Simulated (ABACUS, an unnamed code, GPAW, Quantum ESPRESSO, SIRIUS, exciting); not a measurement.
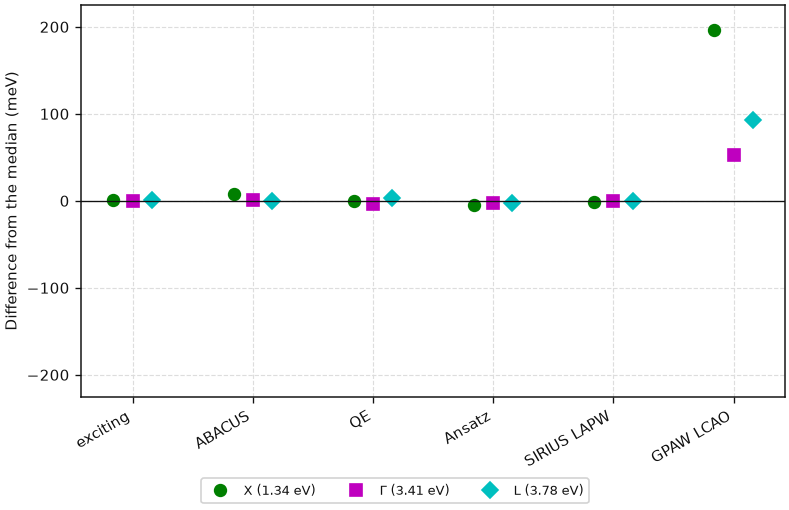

Lowest conduction level at each named k point, counted from the valence-band top at Γ, for zincblende BP, space group F-43m (No. 216), 2 atoms in the primitive cell; cubic a = 4.538 Å. Six programs ran PBE (no spin polarisation, no spin-orbit coupling) on the same cell and 10×10×10 k mesh. The plot shows each result less the median of the plane-wave and all-electron runs, which the legend gives. The smallest gap over all k points computed is less than these values: 1.24 eV in the unnamed code, from the valence top at Γ to the conduction bottom at a point off the named ones.

Q: How well do the programs agree?

A: The plane-wave and all-electron programs (unnamed code, ABACUS, Quantum ESPRESSO, SIRIUS LAPW and exciting) agree within 13 meV at these points. GPAW LCAO departs by up to +196 meV (at X).

| program | kind | valence electrons | X (eV) | Γ (eV) | L (eV) |
| --- | --- | --- | --- | --- | --- |
| exciting | all-electron | – | 1.341 | 3.407 | 3.780 |
| ABACUS | plane waves | 8 | 1.348 | 3.407 | 3.778 |
| Quantum ESPRESSO | plane waves | 8 | 1.340 | 3.403 | 3.782 |
| unnamed code | plane waves | 8 | 1.336 | 3.404 | 3.776 |
| SIRIUS LAPW | all-electron | – | 1.340 | 3.407 | 3.779 |
| GPAW LCAO | local basis | 8 | 1.537 | 3.460 | 3.872 |

Settings. all-electron LAPW+lo, shipped species files, valence relativity iora*, Fermi-Dirac smearing of 0.05 eV (exciting sodium). PseudoDojo NC SR 0.4.1 PBE standard, 1034 eV cutoff, Fermi-Dirac smearing of 0.05 eV (ABACUS 3.10.1). SSSP 1.3 efficiency PBE, 748 eV cutoff, Fermi-Dirac smearing of 0.05 eV (Quantum ESPRESSO 7.5). Unnamed-code PAW, 420 eV cutoff, Fermi-Dirac smearing of 0.05 eV (unnamed code). all-electron FP-LAPW, Fermi-Dirac smearing of 0.05 eV (SIRIUS). GPAW PAW data sets (gpaw-data 1.2.1), lcao:dzp basis, Fermi-Dirac smearing of 0.05 eV (GPAW 26.7.0).

LDA, GGA and most meta-GGA functionals understate gaps. GPAW LCAO: the basis of atomic orbitals isn't converged, which shifts gaps and empty levels.

Wall-clock times with 2 atoms in the input: PBE single point in the unnamed code, 1.8 s on one thread. The hosts were shared, and the unnamed code was a development build.
